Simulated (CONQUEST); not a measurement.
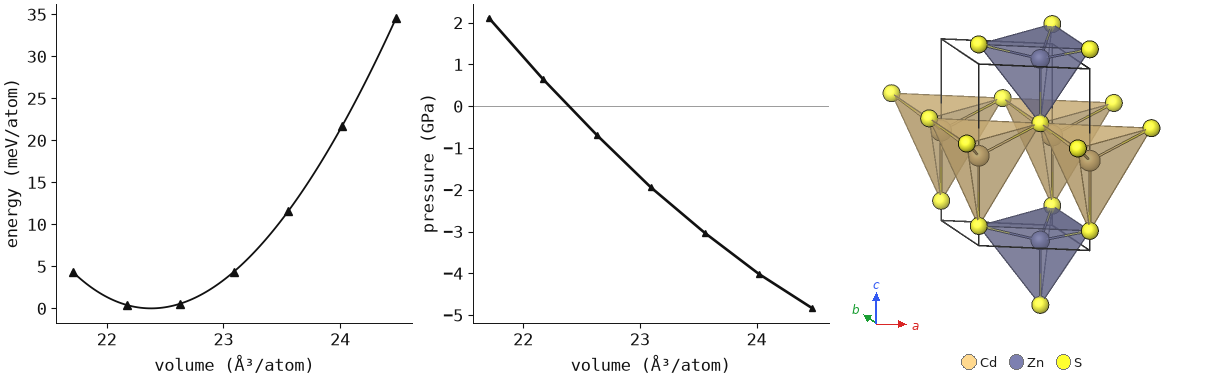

Caption: Energy and pressure against volume for ZnCdS₂, space group P3m1 (No. 156). The conventional cell is drawn beside the plot.

A third-order Birch–Murnaghan fit gives V0 = 22.38 Å³/atom, B0 = 65.6 GPa and B′ = 4.1. The energy is 4.35 meV/atom at volume 21.71 Å³/atom and 34.55 meV/atom at 24.48 Å³/atom; the lowest computed point is at volume 22.17 Å³/atom (0.44 meV/atom), and no other minimum shows. The pressure falls from 2.11 GPa at volume 21.71 Å³/atom to −4.84 GPa at 24.48 Å³/atom, and changes sign near 22.39 Å³/atom.

Calculation (CONQUEST 1.3): DFT in numerical atomic orbitals with pseudopotentials, no spin polarisation; energies at scaled volumes of the given cell, shape and fractions fixed, counted from the fit's minimum, third-order Birch-Murnaghan fit. Level: PBEsol.

- k mesh: 7×4×4
- occupations: Fermi–Dirac
- smearing width: 0.05 eV
- potentials: PseudoDojo NC PBEsol
- program settings: basis DZP, grid points 40,64,72

The given structure:
```
CELL_PARAMETERS angstrom
4.01080 0.00000 0.00000
0.00000 6.63060 0.00000
0.00000 0.00000 6.94691
ATOMIC_POSITIONS crystal
Cd 0.00000 0.50562 0.66667
Cd 0.50000 0.50562 0.16667
Zn 0.00000 0.99976 0.00000
Zn 0.50000 0.99976 0.50000
S 0.00000 0.35460 0.00000
S 0.50000 0.35460 0.50000
S 0.00000 0.89201 0.66667
S 0.50000 0.89201 0.16667
```

Limits of the calculation: the atomic fractions, and in a volume scan the shape, are frozen while scaling, which makes layered, chain and framework solids too stiff.

The PBEsol equation of state behind this needed 9.1 min on one thread of Intel Xeon 6975P-C (Granite Rapids). The host was shared, so the time is rough.
